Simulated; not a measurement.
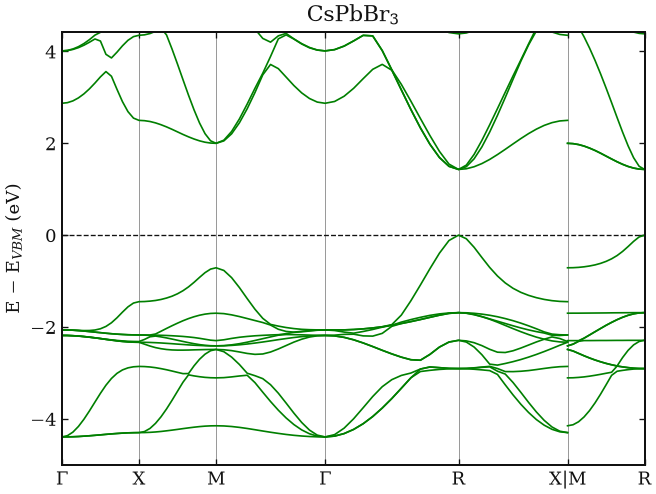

Band structure. Energies are counted from the top of the valence band.

> Which Bravais lattice do the labels of the path belong to?

A simple cubic lattice: the path Γ–X–M–Γ–R–X|M–R runs through the special points of its Brillouin zone.

System: cubic perovskite-type CsPbBr₃, space group Pm-3m, 5 atoms in the cell.

```cif
data_structure
_symmetry_space_group_name_H-M 'Pm-3m'
_symmetry_Int_Tables_number 221
_cell_length_a 5.8700
_cell_length_b 5.8700
_cell_length_c 5.8700
_cell_angle_alpha 90.000
_cell_angle_beta 90.000
_cell_angle_gamma 90.000
_cell_volume 202.26
loop_
_atom_site_label
_atom_site_type_symbol
_atom_site_symmetry_multiplicity
_atom_site_Wyckoff_symbol
_atom_site_fract_x
_atom_site_fract_y
_atom_site_fract_z
_atom_site_occupancy
Pb1 Pb 1 b 0.50000 0.50000 0.50000 1
Cs1 Cs 1 a 0.00000 0.00000 0.00000 1
Br1 Br 3 c 0.50000 0.50000 0.00000 1
```

Level of theory: PBEsol, built-in PAW, no spin polarisation, no spin-orbit coupling, 5×5×5 k mesh, 420 eV cutoff, Fermi-Dirac smearing of 0.05 eV.

> Metal, semiconductor or insulator, and what is the gap?

The material is gapped. The gap along this path is 1.43 eV and direct: both edges lie at R.

> What are the direct gaps at Γ, X and R?

The direct gaps are 4.94 eV at Γ, 3.95 eV at X and 1.43 eV at R.

> How many bands meet at the valence-band top?

The top valence level at R is a single band, not degenerate (spin aside).

> How much do the top valence band and the lowest conduction band disperse along the path?

The top valence band spans 2.1 eV and the lowest conduction band 2.3 eV.

Spin-orbit coupling is left out, which matters for Pb and Br. The PAW data sets were made with another functional. CsPbBr3 is cubic only at high temperature; at room temperature it is distorted.

Run time: the PBEsol band structure behind this (5 atoms in its input) took 17 s (wall time) on 2 threads of Arm Neoverse V1, with a peak memory of 0.6 GiB. The command was `dft run input.yaml --threads 2 --pin off --max-ram 5632MiB --backend cpu --events-out ev --progress --plain --runs-dir out`. The host was shared with other jobs. The program was a development build.
